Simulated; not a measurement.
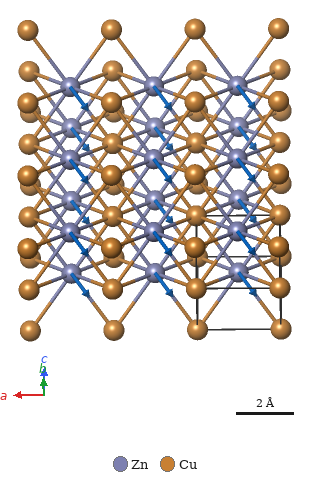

A scan of a crystal of ZnCu (Pm-3m): the whole Zn sublattice is shifted rigidly, towards the nearest copy of atom 2 (Cu) at 2.550 Å, all else fixed. The picture shows the reference cell. The blue arrows give the direction of positive displacement. A ball-and-stick model of the cell of the calculation, repeated 3 × 2 × 3 with one cell outlined, seen from a free direction.

Theory: DFT LDA, scalar-relativistic, plane waves, PAW. Settings: plane-wave cutoff 420 eV; k-point mesh 16 × 16 × 16; occupations gaussian; smearing width 0.15 eV; no spin polarisation. Energies (free energies at the smearing named) are counted from the cell as listed in its source, which wasn't relaxed.

Input file:
```yaml
crystal:
  lattice:
    - [2.945, 0.0, 0.0]
    - [0.0, 2.945, 0.0]
    - [0.0, 0.0, 2.945]
  atoms:
    - { symbol: Zn, position: [0.5, 0.5, 0.5] }
    - { symbol: Cu, position: [0.0, 0.0, 0.0] }
basis:
  ecutwfc: 420
kpoints:
  mp_grid: { grid: [16, 16, 16] }
hamiltonian:
  xc: lda
scf:
  occupations: { method: gaussian, width: 0.15 }
output:
  forces: true
  stress: true
  eigenvalues: true
```

### Give the energy at each point (the displacement: −0.1000, −0.0750, −0.0500, −0.0250, 0.0000, 0.0250, 0.0500, 0.0625, 0.0750, 0.0875, 0.1000 Å).

```
displacement (Å)  ΔE (meV/cell)
         −0.1000           19.7
         −0.0750           11.0
         −0.0500            4.9
         −0.0250            1.2
          0.0000            0.0
          0.0250            1.2
          0.0500            4.9
          0.0625            7.6
          0.0750           11.0
          0.0875           15.0
          0.1000           19.7
```

Points that are alike by symmetry were computed once.

Of the computed points the lowest is at the displacement 0.00 Å, 0.0 meV/cell. A fit over the points gives a curvature at zero of about 3.9 eV/Å² per cell. The well is symmetric. At the highest point the shortest interatomic distance is 2.45 Å, against 2.55 Å in the reference. The distortion takes the space group from Pm-3m to R3m.

As a plot (hollow markers are points alike by symmetry):

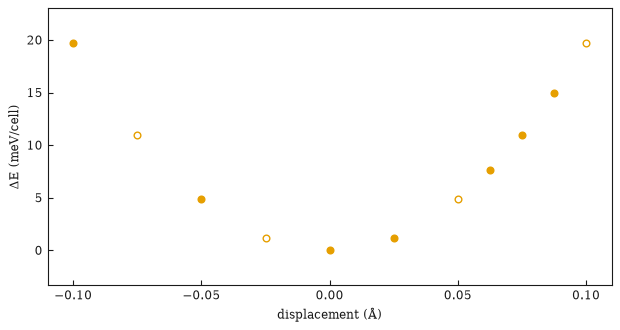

Time and hardware: 6 of the runs behind this (LDA single point; inputs of 2 atoms) took 3 to 13 s of wall time each (median 13 s), on one thread (processor not recorded). The program was a development build.
